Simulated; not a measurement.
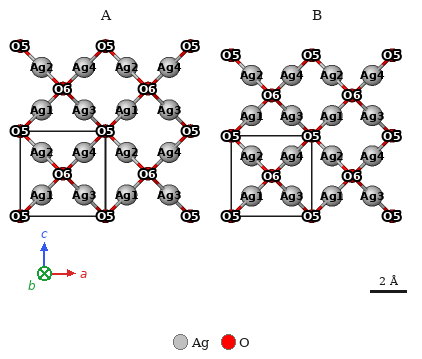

Two geometries of crystalline Ag2O (a generated structure, set up in Pn-3m) (coarse preliminary run), drawn at one scale. One is the start of a relaxation, the other its converged end. The picture is a ball-and-stick view of the cell of the calculation, repeated 2 × 1 × 2 with one cell outlined, seen along the b axis.

Computed with DFT PBE, scalar-relativistic, plane waves, PAW. (plane-wave cutoff 420 eV; k-point mesh 4 × 4 × 4; occupations gaussian; smearing width 0.1 eV; no spin polarisation; cell and atoms relaxed; force threshold 0.05 eV/Å; at most 60 steps)

Question: Which one is relaxed?

Answer: Structure A is the relaxed one. Case: Cu → Ag on all its sites, cell and atoms relaxed. No atom moves by more than 0.005 Å relative to the cell. The drawn cell changes as follows: a = b = c 4.552 → 4.812 Å (+5.7 %); the volume changes by +18.1 %. Some distances before and after: Ag1–O5 1.971 → 2.084 Å. The space group stays Pn-3m (No. 224). The energy falls by 137 meV per atom in 4 accepted moves (6 points after the start). All forces vanish by symmetry, so only the cell relaxes. The pressure goes from 18.14 to 0.10 GPa. At 2 points the geometry stayed and the basis and grid were re-selected for the new cell (energy shift of 10.4 meV per atom at most each time).

A run of the PBE cell relaxation behind this (6 atoms in its input) needed 7.2 s (wall time) on 2 threads of Intel Xeon 6975P-C (Granite Rapids), with a peak memory of 0.43 GiB. The command was `dft run input.yaml --threads 2 --pin off --max-ram 5120MiB --backend cpu --events-out ev --progress --plain --runs-dir out`. The host was shared, so the time is rough. The program was a development build.
